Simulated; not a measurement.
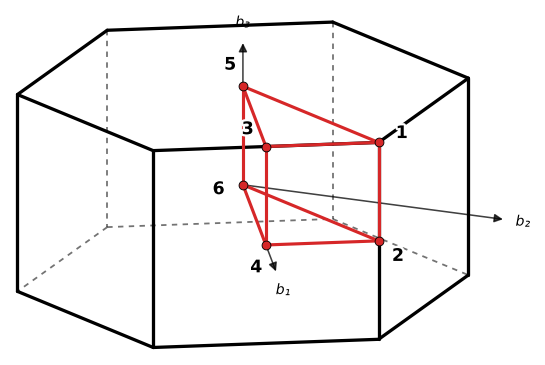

The first Brillouin zone of a primitive hexagonal lattice (hP; extended symbol hP2) is drawn with its special points numbered. Crystal: InSb, the end point of a relaxation with the program, DFT PBE, scalar-relativistic, plane waves, PAW; the starting structure was generated, so it need not be a known form of this composition. Symmetry computed with spglib at a tolerance of 0.002 Å; standard conventional cell.

a = 4.680 Å, b = 4.680 Å, c = 7.700 Å, α = 90.00°, β = 90.00°, γ = 120.00°.

Labels and path follow the convention of Hinuma et al. (2017), as computed by seekpath; the arrows show the directions of the reciprocal primitive vectors b₁, b₂, b₃, in which coordinates are given.

Question: Give the label and coordinates of each numbered point.

Answer:
| no. | label | coordinates |
| --- | --- | --- |
| 1 | H | (1/3, 1/3, 1/2) |
| 2 | K | (1/3, 1/3, 0) |
| 3 | L | (1/2, 0, 1/2) |
| 4 | M | (1/2, 0, 0) |
| 5 | A | (0, 0, 1/2) |
| 6 | Γ | (0, 0, 0) |

Cost: the PBE cell relaxation behind this (4 atoms in its input) took 2.6 min on one thread of Arm Neoverse V1, with a peak memory of 0.56 GiB. The host was shared, so the time is rough. The program was a development build.
